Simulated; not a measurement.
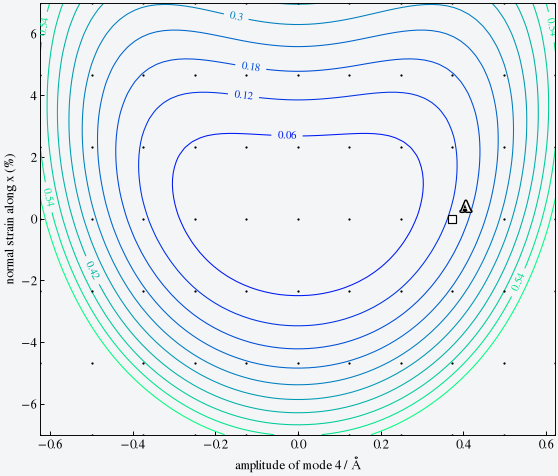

ZrO₂ (P4_2/nmc, No. 137; 6 atoms in the cell). The energy is mapped over a normal mode and a strain (zone-centre modes of the 6-atom cell of this scan) (x along [1 0 0], y along [0 1 0], z along [0 0 1] of the conventional cell). Coordinates scanned: (1) amplitude of mode 4 (73 cm⁻¹), largest displacement in the unstrained cell; (2) normal strain along x. Nothing is relaxed (the pattern is fixed in fractional coordinates). Grid: 11 × 7 points; 42 points were computed and 35 follow by symmetry. Points are written as (first, second). Energies: eV per cell, counted from the lowest grid point. Computed with DFT PBE, scalar-relativistic, plane waves, PAW. Settings: cutoff 520 eV, k-mesh 6×6×4 in the order of the run's cell vectors, gaussian smearing 0.05 eV, no spin polarisation.

In the figure: contour lines labelled in eV (none above 0.6), dots at the grid points, the point A. Between grid points the surface is interpolated.

Question: Which way does the force act at A, and how strong is it?

Answer: A, at (0.374 Å, 0.00 %), is not a stationary point. The computed force is 1.1 eV for each Å towards smaller values of the first coordinate and 0.028 eV for each 1 % towards larger values of normal strain along x.

PAW datasets: the set soft_1.

Time and hardware: the run behind this (6 atoms in its input) took 8.4 min (wall time) on 2 threads of Arm Neoverse N1. The command was `dft run input.yaml --threads 2 --pin off --max-ram 4096MiB --backend cpu --events-out ev --progress --plain --runs-dir out`. The host was shared, and the program was a development build.
